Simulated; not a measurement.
A series of calculations on Ni3Sn

## 1. Vibrations

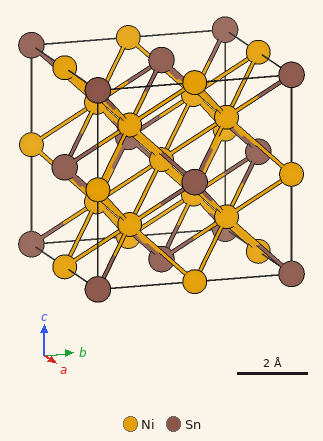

Lattice vibrations of crystalline Ni3Sn at 0.98 times its rest volume, space group Fm-3m (No. 225), at the zone centre. The picture is a ball-and-stick view of the conventional cell (4 times the calculation's cell), seen slightly off an axis. Lengths and directions refer to the drawn axes.

Method: DFT PBE, scalar-relativistic, plane waves, PAW. (plane-wave cutoff 420 eV; k-point mesh 12 × 12 × 12; occupations fermi dirac; smearing width 0.15 eV; no spin polarisation)

The frequencies depend somewhat on the k-mesh and the smearing.

Which optical modes does it have, at what frequencies, and is it stable there?

The calculation's cell holds 4 atoms, so there are 9 optical modes, in 3 levels. The optical modes span T₂g + 2T₁u. No level is unstable.

| level | symmetry | frequency (cm⁻¹) | activity |
| --- | --- | --- | --- |
| 1 | T₂g | 163 | Raman-active |
| 2 | T₁u | 173 | infrared-active |
| 3 | T₁u | 232 | infrared-active |

The crystal is a metal, so free carriers screen the infrared response.

The displacement patterns (one member of each degenerate set):

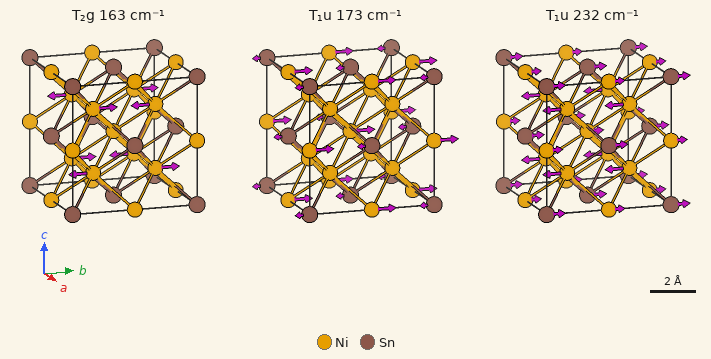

## 2. One mode

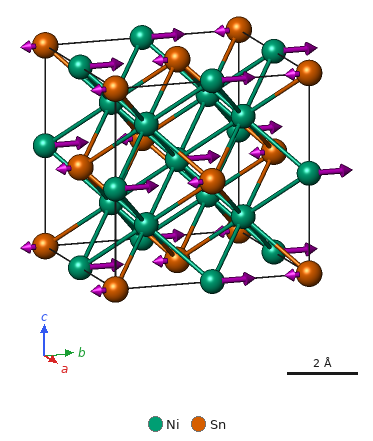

One vibrational mode of crystalline Ni3Sn at the zone centre. The purple arrows give the relative displacements of the atoms. The picture is a ball-and-stick view of the conventional cell (4 times the calculation's cell), seen slightly off an axis. Lengths and directions refer to the drawn axes.

These are results of DFT PBE, scalar-relativistic, plane waves, PAW, not measurements.

The input:
```yaml
crystal:
  lattice:
    - [0.0, 2.9728493658, 2.9728493658]
    - [2.9728493658, 0.0, 2.9728493658]
    - [2.9728493658, 2.9728493658, 0.0]
  atoms:
    - { symbol: Ni, position: [0.5, 0.5, 0.5] }
    - { symbol: Ni, position: [0.25, 0.25, 0.25] }
    - { symbol: Ni, position: [0.75, 0.75, 0.75] }
    - { symbol: Sn, position: [0.0, 0.0, 0.0] }
basis:
  ecutwfc: 420
kpoints:
  mp_grid: { grid: [12, 12, 12] }
hamiltonian:
  xc: pbe
scf:
  occupations: { method: fermi_dirac, width: 0.15 }
output:
  eigenvalues: true
phonons:
  method: dfpt
  eigenvectors: true
```

Launched with:
```bash
dft run input.yaml --threads 2 --pin off --max-ram 7168MiB --backend cpu --events-out ev --progress --plain --runs-dir out
```

The frequencies depend somewhat on the k-mesh and the smearing.

Q: What mode is this, and where does it lie in the spectrum?

A: This is the T₁u mode (triply degenerate; one member of the set is drawn) at 4.94 THz, optical level 2 of 3, counted from below, infrared-active by symmetry. The Ni (4b) sublattice moves against the Sn and Ni (8c) sublattices, along b; the kinetic energy is shared as Ni 72 %, Sn 28 %. The crystal is a metal, so free carriers screen the infrared response.

## 3. Softest mode

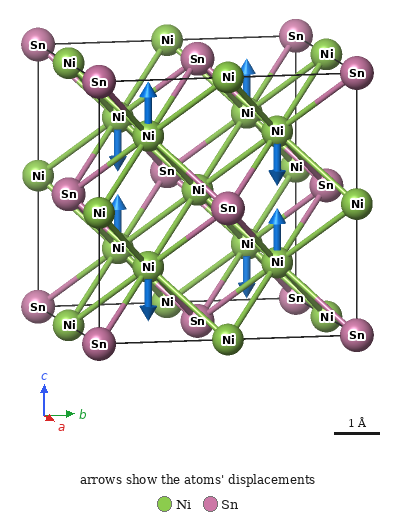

The lowest optical mode of solid Ni3Sn at 1.02 times its rest volume, space group Fm-3m (No. 225), at the zone centre. The blue arrows are the displacements of the atoms (eigenvector over the root of the mass), of arbitrary overall length and sign. Style: ball-and-stick. Shown: the conventional cell (4 times the calculation's cell), slightly off an axis. Lengths and directions refer to the drawn axes.

All numbers below come from DFT PBE, scalar-relativistic, plane waves, PAW.

Input
```yaml
crystal:
  lattice:
    - [0.0, 2.9925376837, 2.9925376837]
    - [2.9925376837, 0.0, 2.9925376837]
    - [2.9925376837, 2.9925376837, 0.0]
  atoms:
    - { symbol: Ni, position: [0.5, 0.5, 0.5] }
    - { symbol: Ni, position: [0.25, 0.25, 0.25] }
    - { symbol: Ni, position: [0.75, 0.75, 0.75] }
    - { symbol: Sn, position: [0.0, 0.0, 0.0] }
basis:
  ecutwfc: 420
kpoints:
  mp_grid: { grid: [12, 12, 12] }
hamiltonian:
  xc: pbe
scf:
  occupations: { method: fermi_dirac, width: 0.15 }
output:
  eigenvalues: true
phonons:
  method: dfpt
  eigenvectors: true
```

Run as
```bash
dft run input.yaml --threads 2 --pin off --max-ram 7168MiB --backend cpu --events-out ev --progress --plain --runs-dir out
```

The frequencies depend somewhat on the k-mesh and the smearing.

Is the structure stable against all modes at this point?

Yes: this softest mode has a real frequency, and so have all others here. That speaks for this wave vector alone: the rest of the zone wasn't checked in this run. This is the T₂g mode (triply degenerate; one member of the set is drawn) at 144 cm⁻¹, the lowest optical level, Raman-active by symmetry. The Ni (4b) and Sn atoms stay at rest; all motion is along c; atoms of one kind move against one another, with no net shift of their sublattice.

Timing: 3 timed runs behind this (PBE phonon) took 94 s to 1.8 min of wall time each, on 2 threads of Intel Xeon at 2.7 GHz. The hosts were shared, so the times are rough. The program was a development build.
